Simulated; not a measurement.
# CdI2: tests of the settings

This session on CdI2 sets out to make a base run at the listed cell, then relax the cell with several choices of functional.

Method: DFT PBE, scalar-relativistic, plane waves, PAW for the base; runs at other levels say so in their headings and inputs.

3 further runs of the same task are left out: 3 that didn't finish.

### Step 1. The starting structure

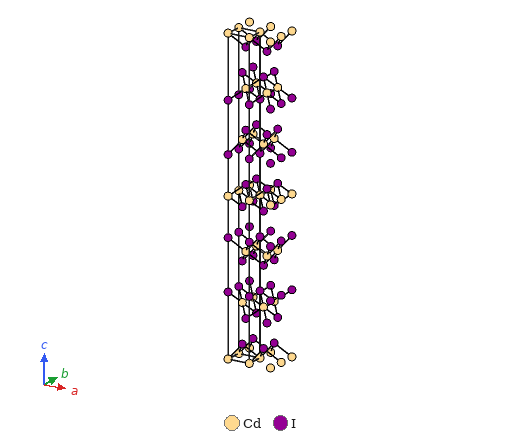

The starting structure, seen slightly off an axis (cadmium orange, iodine purple). 2×2×1 cells are drawn. Atoms on the faces are drawn again on the opposite ones. The cell drawn here is the conventional one.

Coordinates:

```
Cd I
1.0
     2.14789    1.24008   14.59993
    -2.14789    1.24008   14.59993
     0.00000   -2.48016   14.59993
Cd I
2 4
Direct
  0.00000 0.00000 0.00000
  0.50000 0.50000 0.50000
  0.79422 0.79422 0.79422
  0.37244 0.37244 0.37244
  0.20578 0.20578 0.20578
  0.62756 0.62756 0.62756
```

The structure comes from the Materials Project (structure only); it is used as listed.

### Step 2. A first look at the start

input.yaml

```yaml
crystal:
  lattice:
    - [2.1478855985, 1.2400823285, 14.5999310998]
    - [-2.1478855985, 1.2400823285, 14.5999310998]
    - [0.0, -2.4801646569, 14.5999310998]
  atoms:
    - { symbol: Cd, position: [0.0, 0.0, 0.0] }
    - { symbol: Cd, position: [0.5, 0.5, 0.5] }
    - { symbol: I, position: [0.79422406, 0.79422406, 0.79422406] }
    - { symbol: I, position: [0.37244373, 0.37244373, 0.37244373] }
    - { symbol: I, position: [0.20577594, 0.20577594, 0.20577594] }
    - { symbol: I, position: [0.62755627, 0.62755627, 0.62755627] }
basis:
  ecutwfc: 420
kpoints:
  mp_grid: { grid: [6, 6, 6] }
hamiltonian:
  xc: pbe
scf:
  occupations: { method: gaussian, width: 0.1 }
output:
  forces: true
  stress: true
  eigenvalues: true
```

On the command line:

```bash
$ dft run input.yaml --threads 1 --pin off --max-ram 3072MiB --backend cpu --events-out ev --progress --plain --runs-dir out
```

Output:

```text
[... 34 lines left out ...]
SCF 1 converged in 8 iterations: F = -46564.076527 eV  dr2 = 9.18e-8
SCF converged after 8 iterations
Free energy (F): -46564.076527 eV
Harris-Foulkes:  -46564.076527 eV  (|F-HF|=6.57e-8)
Internal energy: -46564.076527 eV  (E = F + TS)
E sigma→0 (E₀):  -46564.076527 eV
Fermi energy:    6.305686 eV
--- Per-component energies (eV) ---
  E_band       = -2623.970717
  E_kinetic    = 1762.817117
  E_local      = -18136.157768  (includes V_loc(G=0)·N_el)
  E_nonlocal   = -294.596364
  E_hartree    = 8873.767969
  E_xc         = -863.461622
  E_vxc        = -954.505839  (∫ρ·V_xc dr)
  E_paw        = -27433.175207  (= ΣΔE_a)
  E_vpaw       = -2749.071201  (= ΣTr[D̂ρ^β])
  E_aug_tail   = 0.000012  (compensation charges beyond the density's cutoff)
  E_ewald      = -10473.270664
  E_smearing   = -0.000000  (= −TS)
  E_closure    = 0.000000  (closes the sum)
  Σ components = -46564.076527   (vs F -46564.076527, Δ=0.00e0)
--- Forces (eV/Å), atoms counted from 1 ---
  atom   1  Cd    -0.00000000    -0.00000000    -0.00000000
  atom   2  Cd     0.00000000    -0.00000000     0.00000000
  atom   3  I      0.00000000    -0.00000000    -0.06972365
  atom   4  I      0.00000000     0.00000000     0.07056708
  atom   5  I     -0.00000000     0.00000000     0.06972365
  atom   6  I     -0.00000000    -0.00000000    -0.07056708
  max |Σ_I F_I| component: 4.29e-29 eV/Å
--- Stress (GPa, compression-positive) ---
        0.657995       0.000000       0.000000
        0.000000       0.657995      -0.000000
        0.000000      -0.000000       0.615491
  P = ⅓ Tr σ = 0.6438 GPa (6.438 kbar)
--- Band table (eV; the first three rows and the last of 32) ---
  k-point 0: bands = ["-96.2856", "-96.2828", "-57.3585", "-57.3585", "-57.3557", "-57.3557", "-57.3551", "-57.3521", "-38.5839", "-38.5839", "-38.5839", "-38.5839", "-38.5814", "-38.5814", "-38.5814", "-38.5814", "-38.5670", "-38.5670", "-38.5667", "-38.5667", "-38.5651", "-38.5651", "-38.5647", "-38.5647", "-38.5606", "-38.5605", "-38.5588", "-38.5587", "-6.7756", "-6.6991", "-6.3018", "-6.2031", "-2.3794", "-2.3794", "-2.3766", "-2.3766", "-2.2638", "-2.2579", "-2.1943", "-2.1943", "-2.1915", "-2.1915", "1.7015", "2.1407", "3.8777", "4.7733", "4.7733", "4.8314", "4.8334", "4.8334", "5.0371", "5.0371", "5.1016", "5.1016", "7.5928", "8.4612", "9.6195", "9.6381", "11.3437", "11.3437", "11.4028", "11.4028"]
  k-point 1: bands = ["-96.2856", "-96.2828", "-57.3585", "-57.3585", "-57.3558", "-57.3557", "-57.3551", "-57.3521", "-38.5839", "-38.5839", "-38.5838", "-38.5837", "-38.5814", "-38.5814", "-38.5813", "-38.5812", "-38.5670", "-38.5670", "-38.5668", "-38.5667", "-38.5651", "-38.5651", "-38.5648", "-38.5648", "-38.5605", "-38.5604", "-38.5587", "-38.5586", "-6.6551", "-6.5857", "-6.2671", "-6.1829", "-2.3624", "-2.3596", "-2.3272", "-2.3196", "-2.2399", "-2.2354", "-2.1994", "-2.1964", "-2.1897", "-2.1869", "1.7836", "2.0497", "3.7417", "3.9660", "4.1187", "4.4192", "4.4543", "4.4549", "4.4996", "4.8827", "5.0388", "5.0973", "8.3088", "8.5397", "10.1910", "10.4095", "11.0028", "11.3968", "11.7114", "11.7946"]
  k-point 2: bands = ["-96.2856", "-96.2828", "-57.3586", "-57.3585", "-57.3559", "-57.3558", "-57.3551", "-57.3521", "-38.5839", "-38.5838", "-38.5835", "-38.5835", "-38.5814", "-38.5813", "-38.5810", "-38.5810", "-38.5671", "-38.5670", "-38.5669", "-38.5667", "-38.5651", "-38.5651", "-38.5649", "-38.5648", "-38.5603", "-38.5603", "-38.5586", "-38.5585", "-6.3834", "-6.3390", "-6.1964", "-6.1497", "-2.3451", "-2.3422", "-2.2704", "-2.2664", "-2.1935", "-2.1900", "-2.1613", "-2.1586", "-2.1373", "-2.1258", "1.6589", "1.7141", "2.7036", "2.8339", "3.5374", "3.8963", "3.9879", "4.0105", "4.4519", "4.8460", "4.9436", "4.9781", "7.8967", "8.0475", "10.1644", "10.5533", "11.3893", "11.7534", "12.0184", "12.0352"]
  k-point 31: bands = ["-96.2856", "-96.2828", "-57.3585", "-57.3585", "-57.3557", "-57.3557", "-57.3551", "-57.3521", "-38.5839", "-38.5839", "-38.5839", "-38.5839", "-38.5814", "-38.5814", "-38.5814", "-38.5814", "-38.5670", "-38.5670", "-38.5667", "-38.5667", "-38.5651", "-38.5651", "-38.5647", "-38.5647", "-38.5606", "-38.5604", "-38.5588", "-38.5587", "-6.7422", "-6.7400", "-6.2498", "-6.2477", "-2.3794", "-2.3794", "-2.3766", "-2.3766", "-2.2622", "-2.2594", "-2.1943", "-2.1943", "-2.1915", "-2.1915", "1.8898", "1.8908", "4.3511", "4.3522", "4.7982", "4.7982", "4.8013", "4.8013", "5.0714", "5.0714", "5.0745", "5.0745", "8.0454", "8.0500", "9.6348", "9.6350", "11.3718", "11.3718", "11.3727", "11.3727"]
```

Wall time 19 s (1 thread of an x86-64 CPU, shared host); peak memory 0.71 GiB.

Read-out: pressure 0.6 GPa, largest force 0.07 eV/Å, gap on this mesh 2.38 eV. By this gap the next run takes a mesh of 9×9×9 and a smearing of 0.02 eV.

### Step 3. Base run on a denser mesh

Changes to input.yaml since step 2:

```diff
@@ -15,3 +15,3 @@
 kpoints:
-  mp_grid: { grid: [6, 6, 6] }
+  mp_grid: { grid: [9, 9, 9] }
 hamiltonian:
@@ -19,3 +19,3 @@
 scf:
-  occupations: { method: gaussian, width: 0.1 }
+  occupations: { method: gaussian, width: 0.02 }
 output:
@@ -24 +24,2 @@
   eigenvalues: true
+  populations: true
```

On the command line:

```bash
$ dft run input.yaml --threads 1 --pin off --max-ram 3072MiB --backend cpu --events-out ev --progress --plain --runs-dir out
```

Output:

```text
basis.fft_grid_basis auto: the FFT boxes are laid along the combinations [[1, 0, -1], [0, 1, -1], [0, 0, 1]] of the cell's own vectors, 4.296, 4.296 and 14.809 Å long. The dense box has 30×30×100 points. Along the cell's own vectors, as sized, it would have 100×100×100, 11.11 times as many. Of the 12 symmetry operations that the crystal satisfies within crystal.symmetry.tolerance (time reversal apart; of a slab, those that keep its plane) the dense box along the cell's own vectors carries 12, and the one as laid loses 8 of those. basis.fft_grid_basis: typed keeps the cell's own vectors: state it where this run's energies or levels are differenced outside the engine with another run's, or held beside a run that keeps those vectors.
Engine: dft, x86_64-unknown-linux-gnu
Pseudopotentials: kind: paw
Pseudopotential: Cd, paw, valence charge 20, recommended cutoff 420 eV (normal), Cd.paw
Pseudopotential: I, paw, valence charge 17, recommended cutoff 420 eV (normal), I.paw
Functional definition: PBE
  parameter kappa = 0.804
  parameter beta = 0.06672455060314922
  exchange = pbe_x(kappa = kappa, mu = beta*pi^2/3)
  correlation = pbe_c(beta = beta)
Crystal: 6 atoms, lattice volume = 233.326 Å³
Basis set: ecut = 420 eV, 4561 PW (Γ), FFT grids on a1−a3, a2−a3, a3, exchange–correlation on 60×60×200 points (8 copies of the dense FFT grid, shifted against one another)
Bands: 65, of which v1, the nominal top of the filled ones, is band 54 counted from 1 (53 counted from 0)
Symmetry: 12 space group operations
Space group: R-3m (ITA 166), of the structure as read, at distance tolerance 6.2e-5 Å
k-points: 85 of 729
Non-local potential: Cd, projectors of the file, l = 0: 3, l = 1: 2, l = 2: 2, l = 3: 1
Non-local potential: I, projectors of the file, l = 0: 2, l = 1: 2, l = 2: 2, l = 3: 2
PAW form: soft (Blöchl's): semilocal exchange-correlation on the pseudo side does not see the compensation charge
PAW one-centre angular grid: Cd, 590 points (default); XC on 64 Gauss nodes
PAW one-centre angular grid: I, 590 points (default); XC on 64 Gauss nodes
Initial density: superposition of atomic densities (neutral atoms: chi_scale 0, normalization atom), corrected by the library's trained network
Initial wavefunctions: pseudopotential atomic-orbital guess
Functional: x = pbe(κ = 0.804, μ = 0.2195149727645171), c = pbe(β = 0.06672455060314922)
SCF iter   1: F=—  HF=-46564.077221 eV  |F-HF|=—  |Δ(HF+E_count)|=         —  Δρ=6.45e-4  dr2=9.36e-4  ethr=1.77e-3  ⟨swp⟩=7.8  Hψ=22664  notcnv=0  defer=13
preconditioner: auto → Resta (q_TF=auto, 2.400 Å⁻¹)  ε∞=3.4  [insulator: Δε(μ)=2.400 eV  Ē_g=11.268 eV  σ=0.020 eV  W_gap=1.00  n_scr=58 (ndim 8)  ℏωp=17.5 eV  f_vac=0.199  D(μ)=0.00/eV (n_scr^D=0)  ε∞_Penn≈3.4]
SCF iter   2: F=—  HF=-46564.079203 eV  |F-HF|=—  |Δ(HF+E_count)|=   1.98e-3  Δρ=5.47e-4  dr2=2.44e-3  ethr=8.66e-7  ⟨swp⟩=3.0  Hψ=13264  notcnv=0  defer=465
SCF iter   3: F=—  HF=-46564.078919 eV  |F-HF|=—  |Δ(HF+E_count)|=   2.84e-4  Δρ=3.42e-4  dr2=7.05e-4  ethr=8.66e-7  ⟨swp⟩=2.0  Hψ=5998  notcnv=0  defer=465
SCF iter   4: F=—  HF=-46564.078909 eV  |F-HF|=—  |Δ(HF+E_count)|=   1.05e-5  Δρ=7.19e-5  dr2=1.88e-5  ethr=6.53e-7  ⟨swp⟩=2.0  Hψ=6036  notcnv=0  defer=465
SCF iter   5: F=—  HF=-46564.078659 eV  |F-HF|=—  |Δ(HF+E_count)|=   2.50e-4  Δρ=3.76e-5  dr2=1.04e-5  ethr=1.74e-8  ⟨swp⟩=3.4  Hψ=10597  notcnv=0  defer=465
SCF iter   6: F=—  HF=-46564.078659 eV  |F-HF|=—  |Δ(HF+E_count)|=   8.07e-7  Δρ=2.29e-5  dr2=2.41e-6  ethr=9.63e-9  ⟨swp⟩=2.0  Hψ=6461  notcnv=0  defer=465
SCF iter   7: F=—  HF=-46564.078659 eV  |F-HF|=—  |Δ(HF+E_count)|=   1.03e-7  Δρ=7.46e-6  dr2=4.46e-7  ethr=2.23e-9  ⟨swp⟩=2.0  Hψ=6850  notcnv=0  defer=465
SCF iter   8: F=-46564.078659 eV  HF=-46564.078659 eV  |F-HF|=5.92e-8  |Δ(HF+E_count)|=   1.43e-8  Δρ=3.11e-6  dr2=8.32e-8  ethr=9.26e-11  ⟨swp⟩=10.2  Hψ=26452  notcnv=0
SCF 1 converged in 8 iterations: F = -46564.078659 eV  dr2 = 8.32e-8
SCF converged after 8 iterations
Free energy (F): -46564.078659 eV
Harris-Foulkes:  -46564.078659 eV  (|F-HF|=5.92e-8)
Internal energy: -46564.078659 eV  (E = F + TS)
E sigma→0 (E₀):  -46564.078659 eV
Fermi energy:    6.326878 eV
--- Per-component energies (eV) ---
  E_band       = -2624.018748
  E_kinetic    = 1762.803498
  E_local      = -18136.094414  (includes V_loc(G=0)·N_el)
  E_nonlocal   = -294.608816
  E_hartree    = 8873.712853
  E_xc         = -863.459643
  E_vxc        = -954.502972  (∫ρ·V_xc dr)
  E_paw        = -27433.161485  (= ΣΔE_a)
  E_vpaw       = -2749.048325  (= ΣTr[D̂ρ^β])
  E_aug_tail   = 0.000012  (compensation charges beyond the density's cutoff)
  E_ewald      = -10473.270664
  E_smearing   = -0.000000  (= −TS)
  E_closure    = 0.000000  (closes the sum)
  Σ components = -46564.078659   (vs F -46564.078659, Δ=0.00e0)
--- Forces (eV/Å), atoms counted from 1 ---
  atom   1  Cd    -0.00000000     0.00000000    -0.00000000
  atom   2  Cd     0.00000000     0.00000000     0.00000000
  atom   3  I      0.00000000    -0.00000000    -0.06997190
  atom   4  I      0.00000000     0.00000000     0.07079198
  atom   5  I     -0.00000000     0.00000000     0.06997190
  atom   6  I     -0.00000000    -0.00000000    -0.07079198
  max |Σ_I F_I| component: 1.39e-17 eV/Å
--- Stress (GPa, compression-positive) ---
        0.646858       0.000000       0.000000
        0.000000       0.646858      -0.000000
        0.000000      -0.000000       0.616777
  P = ⅓ Tr σ = 0.6368 GPa (6.368 kbar)
--- Band table (eV; the first three rows and the last of 85) ---
  k-point 0: bands = ["-96.2853", "-96.2824", "-57.3582", "-57.3582", "-57.3554", "-57.3554", "-57.3547", "-57.3517", "-38.5851", "-38.5851", "-38.5851", "-38.5851", "-38.5825", "-38.5825", "-38.5825", "-38.5825", "-38.5681", "-38.5681", "-38.5678", "-38.5678", "-38.5661", "-38.5661", "-38.5658", "-38.5658", "-38.5616", "-38.5615", "-38.5597", "-38.5596", "-6.7762", "-6.6997", "-6.3024", "-6.2038", "-2.3791", "-2.3791", "-2.3763", "-2.3763", "-2.2634", "-2.2575", "-2.1939", "-2.1939", "-2.1911", "-2.1911", "1.7013", "2.1405", "3.8773", "4.7727", "4.7727", "4.8309", "4.8328", "4.8328", "5.0366", "5.0366", "5.1011", "5.1011", "7.5926", "8.4610", "9.6192", "9.6378", "11.3436", "11.3436", "11.4027", "11.4027", "12.8917", "12.9690", "13.2934"]
  k-point 1: bands = ["-96.2853", "-96.2824", "-57.3582", "-57.3582", "-57.3554", "-57.3554", "-57.3547", "-57.3517", "-38.5851", "-38.5851", "-38.5850", "-38.5850", "-38.5825", "-38.5825", "-38.5825", "-38.5825", "-38.5681", "-38.5681", "-38.5678", "-38.5678", "-38.5661", "-38.5661", "-38.5658", "-38.5658", "-38.5615", "-38.5614", "-38.5597", "-38.5596", "-6.7208", "-6.6474", "-6.2862", "-6.1941", "-2.3706", "-2.3678", "-2.3544", "-2.3499", "-2.2525", "-2.2472", "-2.1969", "-2.1940", "-2.1925", "-2.1897", "1.7429", "2.1057", "3.9182", "4.3117", "4.3630", "4.6076", "4.6597", "4.7042", "4.7630", "4.8840", "5.0499", "5.1123", "8.0244", "8.5704", "10.0674", "10.0768", "10.9324", "11.2509", "11.5309", "11.6009", "12.5475", "13.2077", "13.3365"]
  k-point 2: bands = ["-96.2853", "-96.2824", "-57.3582", "-57.3582", "-57.3554", "-57.3554", "-57.3547", "-57.3517", "-38.5851", "-38.5851", "-38.5849", "-38.5849", "-38.5825", "-38.5825", "-38.5823", "-38.5823", "-38.5681", "-38.5681", "-38.5679", "-38.5678", "-38.5661", "-38.5661", "-38.5659", "-38.5658", "-38.5614", "-38.5614", "-38.5596", "-38.5595", "-6.5723", "-6.5089", "-6.2449", "-6.1712", "-2.3539", "-2.3511", "-2.2963", "-2.2871", "-2.2208", "-2.2166", "-2.1983", "-2.1944", "-2.1830", "-2.1802", "1.8134", "1.9526", "3.3351", "3.5553", "4.0243", "4.1847", "4.2494", "4.2874", "4.3253", "4.8842", "5.0115", "5.0638", "8.3736", "8.4066", "10.1166", "10.6151", "11.3811", "11.6918", "11.8759", "11.9736", "12.1742", "12.4948", "12.9483"]
  k-point 84: bands = ["-96.2853", "-96.2824", "-57.3582", "-57.3582", "-57.3554", "-57.3554", "-57.3547", "-57.3517", "-38.5851", "-38.5851", "-38.5850", "-38.5850", "-38.5825", "-38.5825", "-38.5825", "-38.5825", "-38.5681", "-38.5681", "-38.5678", "-38.5678", "-38.5661", "-38.5661", "-38.5658", "-38.5658", "-38.5615", "-38.5614", "-38.5597", "-38.5596", "-6.6901", "-6.6855", "-6.2393", "-6.2338", "-2.3706", "-2.3678", "-2.3536", "-2.3508", "-2.2512", "-2.2484", "-2.1969", "-2.1940", "-2.1925", "-2.1897", "1.8958", "1.9128", "4.1522", "4.1899", "4.4940", "4.5404", "4.6144", "4.6510", "4.7682", "4.8075", "5.0620", "5.1021", "8.3102", "8.3179", "10.0669", "10.0764", "11.0394", "11.0745", "11.5535", "11.5778", "12.8683", "12.9341", "13.3166"]
--- Löwdin populations: 6 sites ---
  site symbol       q [e]
     0     Cd     18.8230
     1     Cd     18.8226
     2      I     17.4710
     3      I     17.4713
     4      I     17.4710
     5      I     17.4713
  spilling = 0.004349 (of n_electrons = 108.000000)
```

It took 55 s on 1 thread of an x86-64 CPU, shared host; peak memory 1.1 GiB.

By site:

```csv
atom,Löwdin electrons
Cd1,18.82
Cd2,18.82
I3,17.47
I4,17.47
I5,17.47
I6,17.47
```

The Löwdin counts miss 0.47 of the 108 electrons, which the atomic orbitals do not span, so they are no charges.

Result: -7760.6798 eV/atom at zero smearing, pressure 0.64 GPa, largest force 0.071 eV/Å and a gap of 2.41 eV on the mesh.

(Continued in part 2 of 3.)
